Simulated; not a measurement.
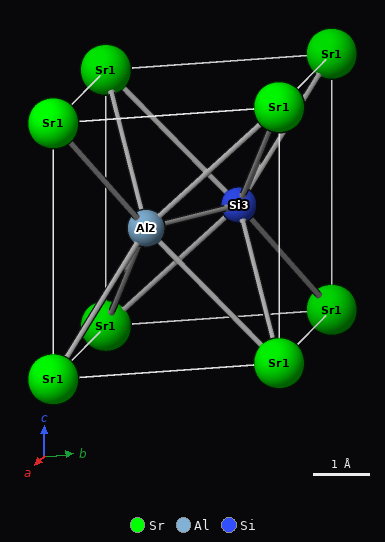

Fig. 1: The structure as given in the input (ball-and-stick view of the cell of the calculation, seen slightly off an axis; atoms are numbered from 1 in the order of the input). Near neighbours in the crystal (not all of them lie inside the picture): Sr has 6 Al at 3.40 Å and 6 Si at 3.40 Å; Al has 3 Si at 2.45 Å and 6 Sr at 3.40 Å; Si has 3 Al at 2.45 Å and 6 Sr at 3.40 Å.

**SrAlSi: geometry relaxation**

- system: SrAlSi (P-6m2, 3 atoms in the cell)
- method: DFT PBE, scalar-relativistic, plane waves, PAW, no spin polarisation

The structure derives from a Materials Project entry. Figures and captions count atoms from 1; the log counts them from 0 in places.

**Input file**
```yaml
crystal:
  lattice:
    - [4.2377947087, 0.0, 0.0]
    - [-2.1188973544, 3.6700378738, 0.0]
    - [0.0, 0.0, 4.718376339]
  atoms:
    - { symbol: Sr, position: [0.0, 0.0, 0.0] }
    - { symbol: Al, position: [0.6666666667, 0.3333333333, 0.5] }
    - { symbol: Si, position: [0.3333333333, 0.6666666667, 0.5] }
basis:
  ecutwfc: 420
  ecutrho_ratio: 4
kpoints:
  mp_grid: { grid: [12, 12, 8] }
hamiltonian:
  xc: pbe
scf:
  occupations: { method: gaussian, width: 0.05 }
output:
  forces: true
  stress: true
  eigenvalues: true
relax:
  f_tol: 0.01
  max_steps: 40
  cell: { stress_tol: 0.1, fix: [volume] }
```

Run as:
```bash
dft run input.yaml --threads 1 --pin off --max-ram 2560MiB --backend cpu --events-out ev --progress --plain --runs-dir out
```

**The program's output**
```
Engine: dft, x86_64-unknown-linux-gnu
Pseudopotentials: kind: paw
Pseudopotential: Sr, paw, valence charge 10, recommended cutoff 420 eV (normal), Sr.paw
Pseudopotential: Al, paw, valence charge 3, recommended cutoff 420 eV (normal), Al.paw
Pseudopotential: Si, paw, valence charge 4, recommended cutoff 420 eV (normal), Si.paw
Functional definition: PBE
  parameter kappa = 0.804
  parameter beta = 0.06672455060314922
  exchange = pbe_x(kappa = kappa, mu = beta*pi^2/3)
  correlation = pbe_c(beta = beta)
Crystal: 3 atoms, lattice volume = 73.384 Å³
Basis set: ecut = 420 eV, 1437 PW (Γ), exchange–correlation on 60×60×64 points (8 copies of the dense FFT grid, shifted against one another)
Bands: 13, of which v1, the nominal top of the filled ones, is band 9 counted from 1 (8 counted from 0)
Symmetry: 12 space group operations
Space group: P-6m2 (ITA 187), of the structure as read, at distance tolerance 4.2e-5 Å
k-points: 95 of 1152 (time reversal used)
Non-local potential: Sr, projectors of the file, l = 0: 3, l = 1: 2, l = 2: 2
Non-local potential: Al, projectors of the file, l = 0: 2, l = 1: 2, l = 2: 1
Non-local potential: Si, projectors of the file, l = 0: 2, l = 1: 2, l = 2: 2
PAW form: soft (Blöchl's): semilocal exchange-correlation on the pseudo side does not see the compensation charge
PAW one-centre angular grid: Sr, 110 points (default); XC on 64 Gauss nodes
PAW one-centre angular grid: Al, 110 points (default); XC on 64 Gauss nodes
PAW one-centre angular grid: Si, 110 points (default); XC on 64 Gauss nodes
Initial density: superposition of atomic densities (neutral atoms: chi_scale 0, normalization atom), corrected by the library's trained network
Initial wavefunctions: pseudopotential atomic-orbital guess
Functional: x = pbe(κ = 0.804, μ = 0.2195149727645171), c = pbe(β = 0.06672455060314922)
SCF iter   1: F=—  HF=-4718.726736 eV  |F-HF|=—  |Δ(HF+E_count)|=         —  Δρ=2.90e-3  dr2=1.61e-2  ethr=1.77e-3  ⟨swp⟩=7.1  Hψ=9462  notcnv=0
preconditioner: auto → none  [metal: Δε(μ)=0.051 eV  Ē_g=6.693 eV  σ=0.050 eV  W_gap=0.46  n_scr=8 (ndim 8)  ℏωp=13.0 eV  f_vac=0.000  D(μ)=1.20/eV (n_scr^D=8)  sad-step TF]
SCF iter   2: F=—  HF=-4718.724670 eV  |F-HF|=—  |Δ(HF+E_count)|=   2.07e-3  Δρ=1.92e-3  dr2=7.63e-3  ethr=9.50e-5  ⟨swp⟩=2.2  Hψ=2451  notcnv=0  defer=5
SCF iter   3: F=—  HF=-4718.723423 eV  |F-HF|=—  |Δ(HF+E_count)|=   1.25e-3  Δρ=7.46e-4  dr2=1.20e-3  ethr=4.49e-5  ⟨swp⟩=2.3  Hψ=2013  notcnv=0  defer=5
SCF iter   4: F=—  HF=-4718.722988 eV  |F-HF|=—  |Δ(HF+E_count)|=   4.35e-4  Δρ=2.33e-4  dr2=6.35e-5  ethr=7.08e-6  ⟨swp⟩=2.1  Hψ=1579  notcnv=0  defer=5
SCF iter   5: F=—  HF=-4718.722967 eV  |F-HF|=—  |Δ(HF+E_count)|=   2.10e-5  Δρ=1.06e-4  dr2=2.58e-5  ethr=3.73e-7  ⟨swp⟩=2.4  Hψ=1784  notcnv=0  defer=15
SCF iter   6: F=—  HF=-4718.722959 eV  |F-HF|=—  |Δ(HF+E_count)|=   7.65e-6  Δρ=3.25e-5  dr2=2.47e-6  ethr=1.52e-7  ⟨swp⟩=2.1  Hψ=1479  notcnv=0  defer=16
SCF iter   7: F=—  HF=-4718.722958 eV  |F-HF|=—  |Δ(HF+E_count)|=   7.96e-7  Δρ=7.92e-6  dr2=1.27e-7  ethr=1.46e-8  ⟨swp⟩=2.0  Hψ=1514  notcnv=0  defer=17
SCF iter   8: F=-4718.722958 eV  HF=-4718.722958 eV  |F-HF|=4.18e-10  |Δ(HF+E_count)|=   3.68e-8  Δρ=9.98e-7  dr2=6.70e-10  ethr=5.88e-10  ⟨swp⟩=7.0  Hψ=5745  notcnv=0
SCF 1 converged in 8 iterations: F = -4718.722958 eV  dr2 = 6.70e-10
  greatest PAW one-centre occupation: 0.987 electrons in one spin orbital (limit 2), on the Sr atom at site 0 (counted from 0), in its partial waves of l = 0
relax step   1: F+E_penalty+E_count = -4718.72295819 eV  Δ(F+E_penalty+E_count) = +0.000e0 eV  max|allowed force component| = 3.084e-17 eV/Å  Δτ_max = 0.0000 Å  P = +1.178 GPa  Ω = 73.384 Å³  fix = [volume]  reactions: volume +1.178 GPa  (8 SCF iters, dr2 threshold 1.00e-7 eV, accepted)
Initial density: handed on by an earlier stage of this run
Initial wavefunctions: those handed on with the density
iter 1 solved again at ethr=9.45e-7 eV; its pass at ethr=3.10e-3 eV (dr2=1.61e-4 eV) is discarded
SCF iter   1: F=—  HF=-4718.723692 eV  |F-HF|=—  |Δ(HF+E_count)|=         —  Δρ=2.56e-4  dr2=9.89e-5  ethr=9.45e-7  ⟨swp⟩=3.2  Hψ=9920  notcnv=0
preconditioner: auto → none  [metal: Δε(μ)=0.020 eV  Ē_g=6.720 eV  σ=0.050 eV  W_gap=0.22  n_scr=8 (ndim 8)  ℏωp=13.0 eV  f_vac=0.000  D(μ)=1.34/eV (n_scr^D=8)]
SCF iter   2: F=—  HF=-4718.723641 eV  |F-HF|=—  |Δ(HF+E_count)|=   5.10e-5  Δρ=8.13e-5  dr2=6.26e-6  ethr=5.82e-7  ⟨swp⟩=2.0  Hψ=1666  notcnv=0
SCF iter   3: F=—  HF=-4718.723640 eV  |F-HF|=—  |Δ(HF+E_count)|=   1.34e-6  Δρ=3.60e-5  dr2=8.12e-7  ethr=3.68e-8  ⟨swp⟩=2.7  Hψ=1918  notcnv=0
SCF iter   4: F=-4718.723640 eV  HF=-4718.723640 eV  |F-HF|=1.56e-8  |Δ(HF+E_count)|=   8.27e-9  Δρ=1.05e-5  dr2=4.53e-8  ethr=1.76e-9  ⟨swp⟩=7.0  Hψ=6707  notcnv=0
SCF 2 converged in 4 iterations: F = -4718.723640 eV  dr2 = 4.53e-8
relax step   2: F+E_penalty+E_count = -4718.72364001 eV  Δ(F+E_penalty+E_count) = -6.818e-4 eV  max|allowed force component| = 4.626e-17 eV/Å  Δτ_max = 0.0000 Å  P = +1.056 GPa  Ω = 73.384 Å³  energy of the carried Pulay correction = +4.869e-6 eV  fix = [volume]  reactions: volume +1.056 GPa  (4 SCF iters, dr2 threshold 3.00e-7 eV, accepted)
Initial wavefunctions: pseudopotential atomic-orbital guess (no wavefunctions were taken with the density)
iter 1 solved again at ethr=1.28e-6 eV; its pass at ethr=3.10e-3 eV (dr2=2.18e-4 eV) is discarded
SCF iter   1: F=—  HF=-4718.723660 eV  |F-HF|=—  |Δ(HF+E_count)|=         —  Δρ=1.10e-5  dr2=4.17e-8  ethr=1.28e-6  ⟨swp⟩=3.1  Hψ=13180  notcnv=0
eigensolver tolerance schedule: the retry pair's looser diagonalisation over-reported the residual by 5223.46 of it (diagonalisation noise at an unbounded share of the residual, at the tolerance the schedule requests for it); recorded, not acted on — ethr = c·dr2/N_el stays at c = 1.0e-1
preconditioner: auto → none  [metal: Δε(μ)=0.019 eV  Ē_g=6.724 eV  σ=0.050 eV  W_gap=0.21  n_scr=8 (ndim 8)  ℏωp=13.0 eV  f_vac=0.000  D(μ)=1.34/eV (n_scr^D=8)]
SCF iter   2: F=—  HF=-4718.723640 eV  |F-HF|=—  |Δ(HF+E_count)|=   2.06e-5  Δρ=5.96e-6  dr2=1.34e-8  ethr=2.45e-10  ⟨swp⟩=3.8  Hψ=3016  notcnv=0
SCF iter   3: F=—  HF=-4718.723640 eV  |F-HF|=—  |Δ(HF+E_count)|=   1.70e-8  Δρ=1.75e-6  dr2=4.21e-9  ethr=7.88e-11  ⟨swp⟩=2.0  Hψ=1986  notcnv=0
SCF iter   4: F=—  HF=-4718.723640 eV  |F-HF|=—  |Δ(HF+E_count)|=   1.14e-9  Δρ=5.05e-7  dr2=1.47e-10  ethr=2.47e-11  ⟨swp⟩=2.6  Hψ=1864  notcnv=0
SCF iter   5: F=-4718.723640 eV  HF=-4718.723640 eV  |F-HF|=1.82e-12  |Δ(HF+E_count)|=  2.64e-11  Δρ=1.74e-7  dr2=1.79e-11  ethr=1.00e-12  ⟨swp⟩=5.8  Hψ=5525  notcnv=0
SCF 3 converged in 5 iterations: F = -4718.723640 eV  dr2 = 1.79e-11
relax step   3: F+E_penalty+E_count = -4718.72363988 eV  Δ(F+E_penalty+E_count) = +1.311e-7 eV  max|allowed force component| = 1.850e-17 eV/Å  Δτ_max = 0.0000 Å  P = +1.056 GPa  Ω = 73.384 Å³  fix = [volume]  reactions: volume +1.056 GPa  stress off target by 8.50e-2 GPa on what of the cell is left free  SCF on the basis re-selected at this cell (its energy is not comparable with the rows above)  (5 SCF iters)
```

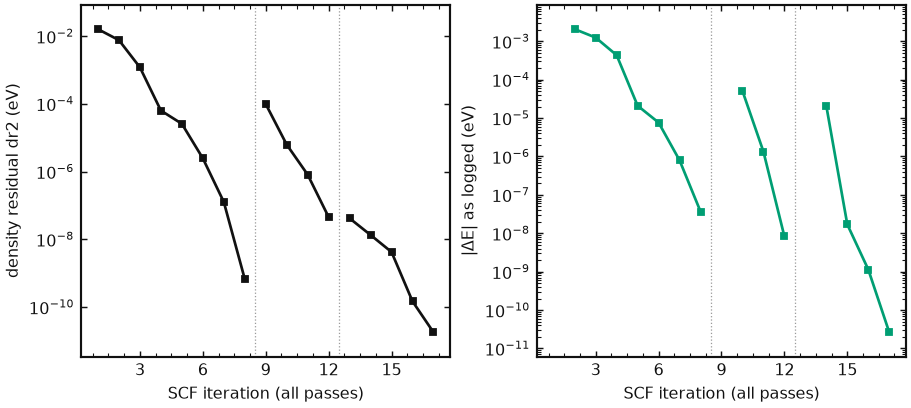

Fig. 2: Convergence of the self-consistent field: density residual dr2 and size of the energy change against the SCF iteration. The dotted lines part the SCF passes of the relaxation: geometry steps, rejected trials and re-solves on a re-selected basis. The passes take 8, 4 and 5 iterations.

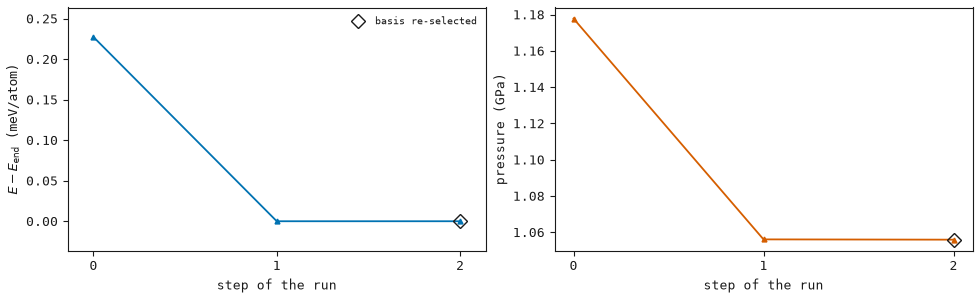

Fig. 3: Progress of the relaxation, step by step (the first geometry is step 0 here and step 1 in the log). The atoms keep their places relative to the cell (all moves are under 0.005 Å). Distances before and after: Al2–Si3 2.447 → 2.452 Å. The space group stays P-6m2 (No. 187). Over 1 geometry step the energy falls by 0.2 meV per atom. All forces vanish by symmetry, so only the cell relaxes. Pressure: 1.18 GPa at the start and 1.06 GPa at the end. A last SCF at the same geometry on a re-selected plane-wave basis shifts the energy by next to nothing (0.0 meV per atom). (Atoms are counted from 1 in the order of the input.)

```
basis re-selected at this cell: Δ(F+E_penalty+E_count) = +1.311e-7 eV, ΔP = -0.000 GPa vs the last step (what re-selecting the basis moved, of the pressure what is left beyond the Pulay correction that the steps carried, after the strain that the cell walked since its last selection, with what the two solves' SCF thresholds leave and, on support functions, any second-order correction that the steps lacked; it is no measure of the basis error at this ecutwfc). This SCF's stress stands 8.50e-2 GPa from its target on what of the cell is left free (relax.cell.stress_tol is 1.00e-1 GPa) and its largest allowed force component is 1.85e-17 eV/Å (relax.f_tol is 1.00e-2 eV/Å): within both
SCF converged after 5 iterations
Free energy (F): -4718.723640 eV
Harris-Foulkes:  -4718.723640 eV  (|F-HF|=1.82e-12)
Internal energy: -4718.721960 eV  (E = F + TS)
E sigma→0 (E₀):  -4718.722800 eV
Entropy (-TS):   -0.001680 eV (-0.560 meV/atom)
Fermi energy:    7.448096 eV
--- Per-component energies (eV) ---
  E_band       = -84.224536
  E_kinetic    = 307.864146
  E_local      = -697.454528  (includes V_loc(G=0)·N_el)
  E_nonlocal   = 238.115110
  E_hartree    = 175.711590
  E_xc         = -267.899017
  E_vxc        = -237.345304  (∫ρ·V_xc dr)
  E_paw        = -3674.905493  (= ΣΔE_a)
  E_vpaw       = -46.827177  (= ΣTr[D̂ρ^β])
  E_aug_tail   = 0.000002  (compensation charges beyond the density's cutoff)
  E_ewald      = -800.153771
  E_smearing   = -0.001680  (= −TS)
  E_closure    = 0.000000  (closes the sum)
  Σ components = -4718.723640   (vs F -4718.723640, Δ=0.00e0)
--- Forces (eV/Å), atoms counted from 1 ---
  atom   1  Sr     0.00000000     0.00000000     0.00000000
  atom   2  Al     0.00000000    -0.00000000     0.00000000
  atom   3  Si    -0.00000000    -0.00000000    -0.00000000
  max |Σ_I F_I| component: 2.78e-17 eV/Å
--- Stress (GPa, compression-positive) ---
        1.098420      -0.000000       0.000000
       -0.000000       1.098420       0.000000
        0.000000       0.000000       0.970965
  P = ⅓ Tr σ = 1.0559 GPa (10.559 kbar)
--- Band table (eV; the first three rows and the last of 95) ---
  k-point 0: bands = ["-27.8317", "-9.9488", "-9.7935", "-9.7935", "-2.3276", "5.7570", "6.0434", "6.0434", "7.0939", "8.2906", "9.8347", "9.8347", "11.7040"]
  k-point 1: bands = ["-27.8314", "-9.9637", "-9.7927", "-9.7927", "-2.2484", "5.0916", "6.0894", "6.0894", "7.7864", "8.4024", "9.5190", "9.5190", "11.6270"]
  k-point 2: bands = ["-27.8308", "-9.9991", "-9.7906", "-9.7906", "-2.0449", "4.1716", "6.2088", "6.2088", "8.4534", "9.0474", "9.0474", "9.0808", "10.8460"]
  k-point 94: bands = ["-27.8171", "-9.9712", "-9.9214", "-9.9210", "-0.2687", "1.5736", "3.9621", "5.7983", "6.5590", "9.6453", "11.5202", "11.9495", "12.3866"]
--- Relaxed structure (2 steps of the walk, 2 accepted, 1 SCFs on fresh bases) ---
  F+E_penalty+E_count = -4718.72363988 eV   max|allowed force component| = 1.850e-17 eV/Å   (the final SCF, on the basis selected at the relaxed cell)
  cell:  # Å, volume = 73.3843 Å³
    - [4.246359561466545, 2.8925779500486098e-11, 0.0]
    - [-2.123179780758323, 3.6774552538185135, 0.0]
    - [0.0, 0.0, 4.6993617254245095]
  atoms:
    - { symbol: Sr, position: [-3.8834545309148e-35, 2.332316160283547e-35, 0.0] }
    - { symbol: Al, position: [0.6666666666666666, 0.3333333333333334, 0.5000000000000001] }
    - { symbol: Si, position: [0.3333333333333333, 0.6666666666666669, 0.5000000000000001] }
```

**Trajectory as extended XYZ (Å, eV, eV/Å), 3 frames, from step=1 to step=3**
```
3
Lattice="4.2378 0.0000 0.0000 -2.1189 3.6700 0.0000 0.0000 0.0000 4.7184" Properties=species:S:1:pos:R:3:forces:R:3 step=1 energy=-4718.72296 pressure_GPa=1.18
Sr    0.0000    0.0000    0.0000    0.0000   0.0000   0.0000
Al    2.1189    1.2233    2.3592    0.0000   0.0000   0.0000
Si    0.0000    2.4467    2.3592    0.0000   0.0000   0.0000
3
Lattice="4.2464 0.0000 0.0000 -2.1232 3.6775 0.0000 0.0000 0.0000 4.6994" Properties=species:S:1:pos:R:3:forces:R:3 step=2 energy=-4718.72364 pressure_GPa=1.06
Sr    0.0000    0.0000    0.0000    0.0000   0.0000   0.0000
Al    2.1232    1.2258    2.3497    0.0000   0.0000   0.0000
Si    0.0000    2.4516    2.3497    0.0000   0.0000   0.0000
3
Lattice="4.2464 0.0000 0.0000 -2.1232 3.6775 0.0000 0.0000 0.0000 4.6994" Properties=species:S:1:pos:R:3:forces:R:3 step=3 energy=-4718.72364 pressure_GPa=1.06
Sr    0.0000    0.0000    0.0000    0.0000   0.0000   0.0000
Al    2.1232    1.2258    2.3497    0.0000   0.0000   0.0000
Si    0.0000    2.4516    2.3497    0.0000   0.0000   0.0000
```

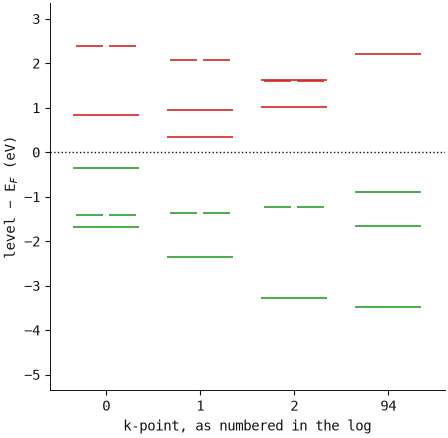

Fig. 4: Kohn–Sham levels near the Fermi level (dotted) at the few k-points that the log prints; levels within 0.02 eV of each other stand side by side. The system is metallic on the full mesh.

**Key numbers**

```tsv
quantity	value
outcome	converged
space group (tolerance 0.01 Å)	P-6m2 (187)
electrons treated	17
free energy	−4718.7236 eV
Fermi energy	7.448 eV
gap on the k-point mesh	none (metallic)
pressure	1.06 GPa
final volume	73.38 Å³
largest force (length of the vector) at the end	under 0.001 eV/Å
final cell	a = 4.246 Å, b = 4.246 Å, c = 4.699 Å, α = 90.00°, β = 90.00°, γ = 120.00°
hardware	1 thread of Intel Xeon @ 2.50GHz (Skylake/Cascade Lake), 16 GiB of memory available, shared host
wall time	42 s
peak memory	0.49 GiB
```
